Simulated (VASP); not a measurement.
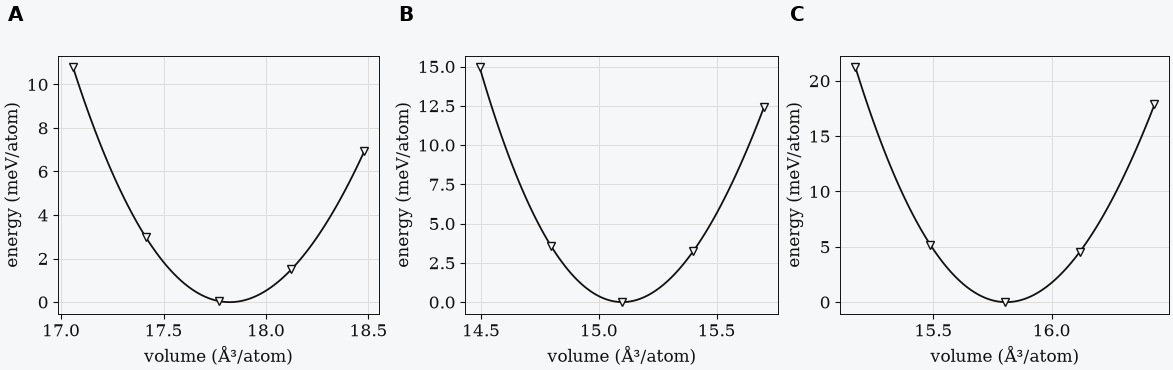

Each panel shows the energy against volume for one of these solids: NbRu, Pm-3m (No. 221); Pd, Im-3m (No. 229); SnO, P4/nmm (No. 129).

How it was computed, with VASP 6.6.1: plane-wave DFT, no spin polarisation; energies at scaled volumes of the given cell, shape and fractions fixed, counted from the fit's minimum, third-order Birch-Murnaghan fit. Level: r2SCAN.

**Which panel belongs to which solid?**

A is SnO (energy from 0.06 meV/atom to 10.78 meV/atom, V0 17.82 Å³/atom, B0 97.7 GPa); B is Pd (energy from 0.00 meV/atom to 14.95 meV/atom, V0 15.1 Å³/atom, B0 181 GPa); C is NbRu (energy from 0.00 meV/atom to 21.21 meV/atom, V0 15.81 Å³/atom, B0 246 GPa).

For SnO, limits of the calculation: the atomic fractions, and in a volume scan the shape, are frozen while scaling, which makes layered, chain and framework solids too stiff.

Time and hardware: 18 timed runs behind this (r2SCAN equation of state) took 27 s to 5.5 min of wall time each (median 45 s), on 1 to 2 MPI ranks of various Intel Xeon processors. The hosts were shared with other jobs, which can slow a run.
